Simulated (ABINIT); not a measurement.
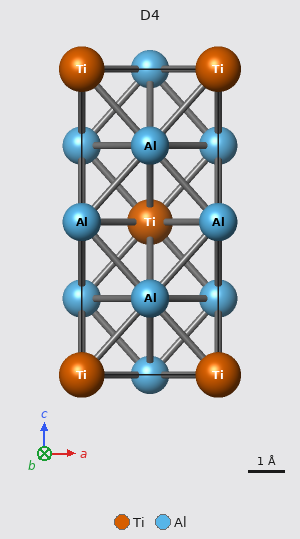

A crystal of TiAl$_{3}$ (set up in I4/mmm), relaxed (cell and atoms) with several dispersion corrections. The picture shows the result with D4. The picture is a ball-and-stick view of the conventional cell (2 times the calculation's cell), seen along the b axis. Lengths and directions refer to the drawn axes.

Computed with ABINIT 10.8.3: PBE, JTH PAW PBE v2.0. Set-up: plane-wave cutoff 408.2 eV; k-point mesh 6 × 6 × 6; occupations fermi-dirac; smearing width 0.05 eV; optimiser BFGS; force threshold 0.02 eV/Å; no spin polarisation.

```tsv
dispersion correction	volume (Å³/atom)	a (Å)	c (Å)
D3(BJ)	?	?	?
D4	15.477	3.809	8.535
D3	15.459	3.808	8.527
none	15.944	3.847	8.621
```

One row is withheld. What does the calculation give there?

Answer. With D3(BJ) the volume is the smallest of the series, below D3 (15.459). The calculation gives 15.302 Å³/atom (a = 3.794 Å, c = 8.502 Å). In order of volume: D3(BJ) < D3 < D4 < none; the spread is 4.2 %.

Whether another phase lies lower wasn't checked.

Wall-clock times with 4 atoms in the input: PBE+D3(BJ) cell relaxation, 96 s; PBE cell relaxation, 96 s; PBE+D3 cell relaxation, 96 s; PBE+D4 cell relaxation, 1.7 min. They ran on one thread of Arm Neoverse V1. This isn't a like-for-like benchmark. The hosts were shared, so the times are rough.
